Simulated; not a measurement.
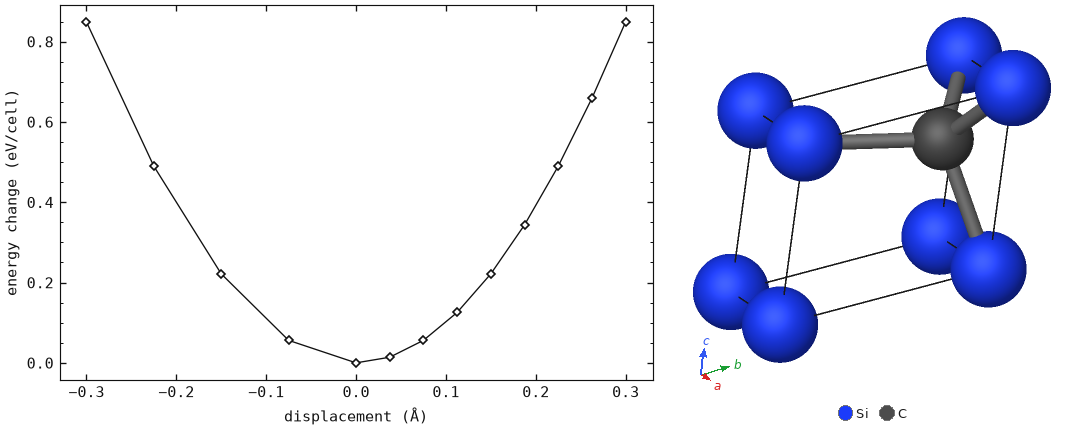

The plot gives the computed energy change against displacement for SiC, space group F-43m (No. 216). The cell is drawn beside the plot.

Structure:
```xyz
2
Lattice="0.0000 2.1740 2.1740 2.1740 0.0000 2.1740 2.1740 2.1740 0.0000" Properties=species:S:1:pos:R:3 pbc="T T T"
Si    0.0000    0.0000    0.0000
C     3.2610    3.2610    3.2610
```

Method: all atoms of one element of a crystal moved along a line, all else fixed, by plane-wave density functional theory with PAW datasets, free energies less that of the undisturbed cell, pressure positive in compression; scalar-relativistic. Level: r2SCAN, no spin polarisation.

wave cutoff 500 eV; k mesh 12×12×12; occupations Gaussian; smearing width 0.05 eV; k shift (0, 0, 0) (mesh steps); start as given; moved element C; direction (0, 0, 1) (Cartesian unit vector).

The points at displacement −0.225, −0.075, 0.15 and 0.3 follow from computed ones by symmetry.

From this curve and the settings, what does the calculation give for the force along the direction (sum over moved atoms), pressure and gap on the k mesh at the same points?

The force along the direction (sum over moved atoms) falls from 5.3 eV/Å at displacement −0.3000 Å to −5.3 eV/Å at 0.3000 Å, and changes sign near 0.000 Å. The pressure goes from 12.0 GPa at displacement −0.3000 Å to 12.0 GPa at 0.3000 Å, not monotonically, with a low of 1.3 GPa at 0.0000 Å. The gap on the k mesh stays open and runs from 0.370 eV at displacement −0.3000 Å to 0.370 eV at 0.3000 Å, with its largest value, 1.710 eV, at 0.0000 Å.

```
displacement (Å)  force along the direction (sum over moved atoms) (eV/Å)  pressure (GPa)  gap on the k mesh (eV)
         -0.3000                                                      5.3            12.0                   0.370
         -0.2250                                                      4.2             7.4                   0.657
         -0.1500                                                      2.9             4.1                   0.982
         -0.0750                                                      1.5             2.0                   1.337
          0.0000                                                      0.0             1.3                   1.710
          0.0375                                                     -0.7             1.5                   1.522
          0.0750                                                     -1.5             2.0                   1.337
          0.1125                                                     -2.2             2.9                   1.157
          0.1500                                                     -2.9             4.1                   0.982
          0.1875                                                     -3.6             5.6                   0.815
          0.2250                                                     -4.2             7.4                   0.657
          0.2625                                                     -4.8             9.6                   0.509
          0.3000                                                     -5.3            12.0                   0.370
```

Note: reference crystal is not relaxed.

Timing: 9 of the runs behind this (r2SCAN single point; inputs of 2 atoms) took 1.6 to 27 s of wall time each (median 20 s), on one thread of Intel Xeon 6975P-C (Granite Rapids) or Intel Xeon at 2.5 GHz (Skylake/Cascade Lake). Launch command: `dft run input.yaml --threads 1 --pin off --max-ram 2560MiB --backend cpu --events-out ev --progress --plain --runs-dir out`. The hosts were shared, so the times are rough. The program was a development build.
